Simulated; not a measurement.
Structure data:

```yaml
crystal:
  lattice:
    - [3.14118, 0.00000, 0.00000]
    - [0.00000, 3.14118, 0.00000]
    - [0.00000, 0.00000, 3.14118]
  atoms:
    - { symbol: Al, position: [0.00000, 0.00000, 0.00000] }
    - { symbol: Ru, position: [0.50000, 0.50000, 0.50000] }
```

### What does this file describe?

Composition: AlRu. It belongs to space group Pm-3m (No. 221) and has a primitive cubic lattice. It belongs to the family called caesium chloride (CsCl, B2) type. Atoms per cell: 2 (1 Al, 1 Ru). The neighbours of Al are eight Ru in a cubic arrangement at 2.72 Å. Around each Ru lie eight Al in a cubic arrangement at 2.72 Å. Not all metal-metal contacts are counted. The bonds build a three-dimensional framework.

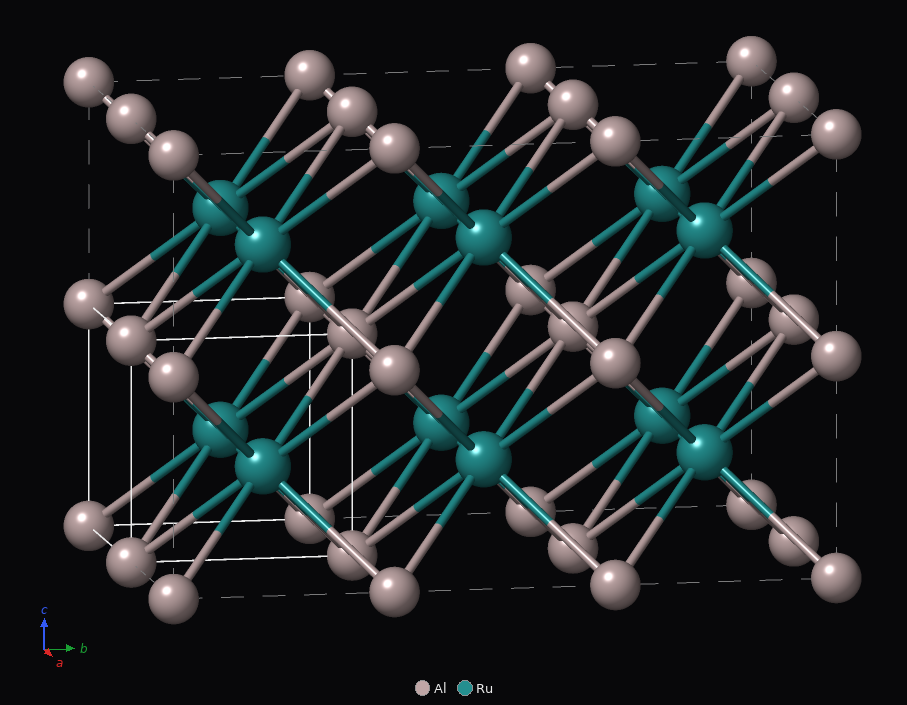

Ball-and-stick representation of a periodic structure, projected slightly off an axis. A 2×3×2 array of cells is drawn; the conventional unit cell has the solid edges. Colours: aluminium light grey, ruthenium teal.

The model was built from a structure as deposited in the Crystallography Open Database. The cell was then strained or its atoms displaced on purpose. A calculation with the program used it as input.

At this level of theory the cell isn't at rest (stretched, at -25 GPa), so its distances can differ from those at equilibrium, the more so the softer the solid.

Cost: the PBEsol single point behind this (2 atoms in its input) took 3.4 s of wall time on one thread of Intel Xeon at 2.7 GHz, with a peak memory of 0.37 GiB. The command was `dft run input.yaml --threads 1 --pin off --max-ram 2560MiB --backend cpu --events-out ev --progress --plain --runs-dir out`. The host was shared, and the program was a development build.
